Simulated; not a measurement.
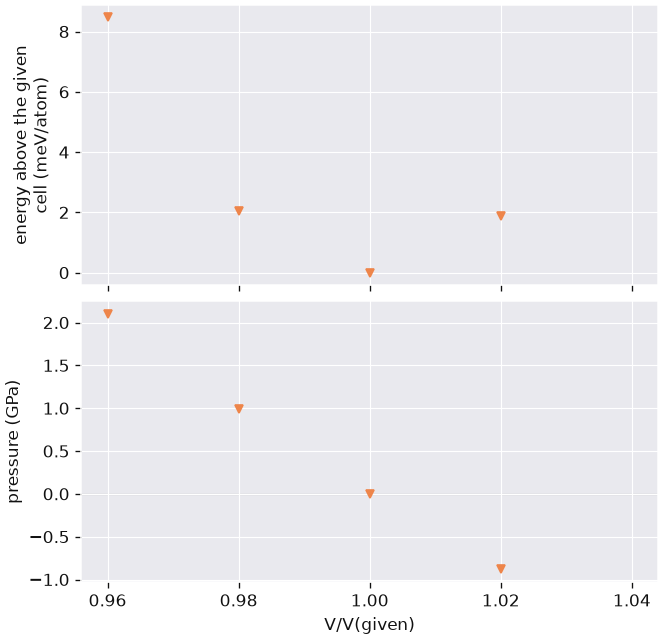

Plotted: energy above the given cell and pressure against V/V(given) for InSb, space group F-43m (No. 216).

Starting cell:
```
In Sb
1.0
     0.00000    3.22652    3.22652
     3.22652    0.00000    3.22652
     3.22652    3.22652    0.00000
In Sb
1 1
Direct
  0.00000 0.00000 0.00000
  0.75000 0.75000 0.75000
```

How it was computed, with an electronic-structure code: plane-wave density functional theory, PAW datasets, Gaussian smearing 0.05 eV: equation of state, the given zero-pressure cell scaled in volume with shape and atoms relaxed (as far as symmetry leaves them free). Level: LDA, no spin polarisation. The state reached is without moments.

```json
{"setting": "exact exchange fraction", "value": "0"}
{"setting": "fraction rule", "value": "fixed"}
{"setting": "exchange screening", "value": "0 1/Å"}
{"setting": "wave cutoff", "value": "420 eV"}
{"setting": "k mesh", "value": "6×6×6"}
```

V(given) is 33.59 Å³/atom.

The point at V/V(given) 1.04 is left out of the plot. What does the calculation give there?

| V/V(given) | energy above the given cell (meV/atom) | pressure (GPa) |
| --- | --- | --- |
| 1.04 | 7.22 | −1.66 |

Keep in mind: no spin-orbit coupling, which matters for these elements.

Timing: 5 of the runs behind this (LDA single point; inputs of 2 atoms) took 0.65 to 0.7 s of wall time each (median 0.65 s), on 4 threads of Arm Neoverse V1. Launch command: `dft run input.yaml --threads 4 --pin off --max-ram 8192MiB --backend cpu --events-out ev --progress --plain --runs-dir out`. The hosts were shared with other jobs. The program was a development build.
